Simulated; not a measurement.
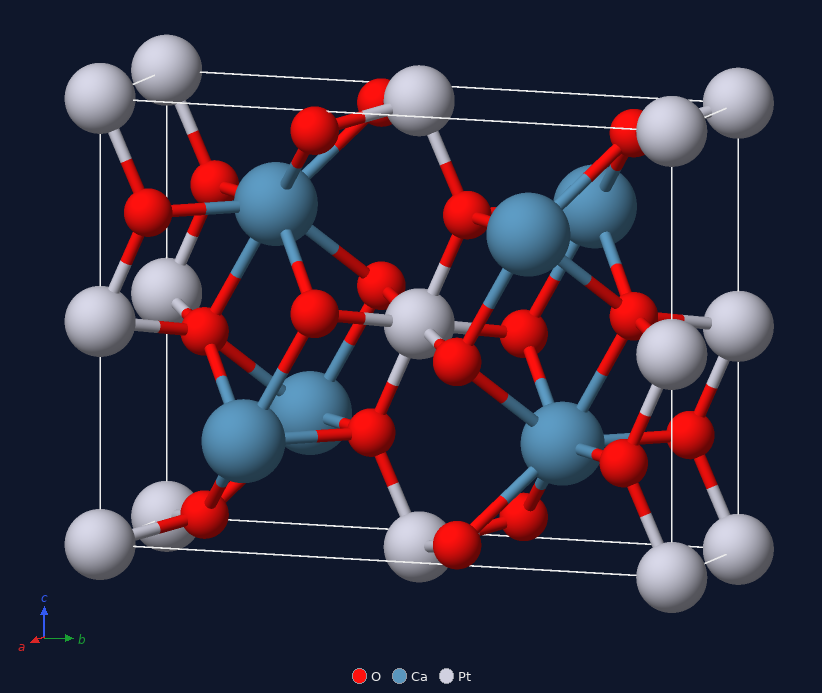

View slightly off an axis, drawn as a ball-and-stick model. One conventional unit cell is framed, with atoms on its boundary repeated. Cell: a = 3.10 Å, b = 9.84 Å, c = 7.29 Å, α = 90.00°, β = 90.00°, γ = 90.00°.

Note that this is a structure as deposited in the Crystallography Open Database, scaled to 97.8 % of the listed volume, and that it hasn't been relaxed. A calculation with the program used it as input.

**Explain the picture.**

It has the composition CaPtO₃. The structure has Cmcm (No. 63) symmetry and a base-centred orthorhombic lattice. It has 20 atoms to the cell (4 Ca, 4 Pt, 12 O). Around each Ca lie eight O at about 2.2 to 2.5 Å. Around each Pt lie six O in a distorted octahedral arrangement at about 2.0 Å. O takes two kinds of site: 4c with two Ca and two Pt in a distorted tetrahedral arrangement (about 2.2 Å to Ca, 2.0 Å to Pt); 8f with three Ca and two Pt (about 2.5 Å to Ca, 2.0 Å to Pt). With all bonds counted the structure is a three-dimensional framework. Leaving out the bonds to Ca, what remains is PtO3 layers parallel to (010).

All computed values are from the program, DFT, PAW plane waves, PBE. Settings: wavefunction cutoff 420 eV, k-points about 0.24 Å⁻¹ apart, Fermi-Dirac smearing of 0.038 eV, no spin polarisation.

**Does it come out as a metal, or with a gap?**

A semiconductor at this level, with a gap of 1.51 eV on the k-mesh.

**What are the atomic charges by Bader's partition?**

Ca +1.54 e; Pt +1.51 e; O -1.02 e.

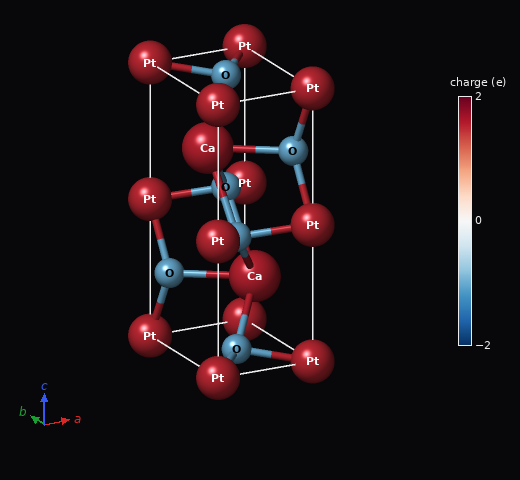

The atoms coloured by those charges. The run's cell of 10 atoms is drawn, so axes and origin can differ from the first picture.

**Is the structure in equilibrium?**

No. The largest force is 1.26 eV/Å, on O. The pressure is 13.8 GPa, so the cell would expand. The stress isn't hydrostatic: its largest component is 18.6 GPa in size.

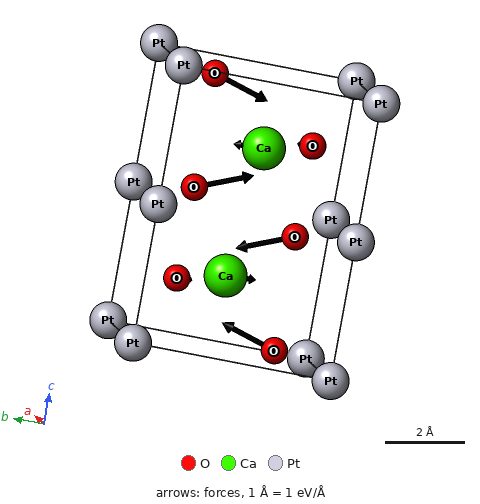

The forces as arrows. The run's cell of 10 atoms is drawn, so axes and origin can differ from the first picture.

Run time: the run behind this (10 atoms in its input) took 95 s of wall time on one thread (processor not recorded). The program was a development build.
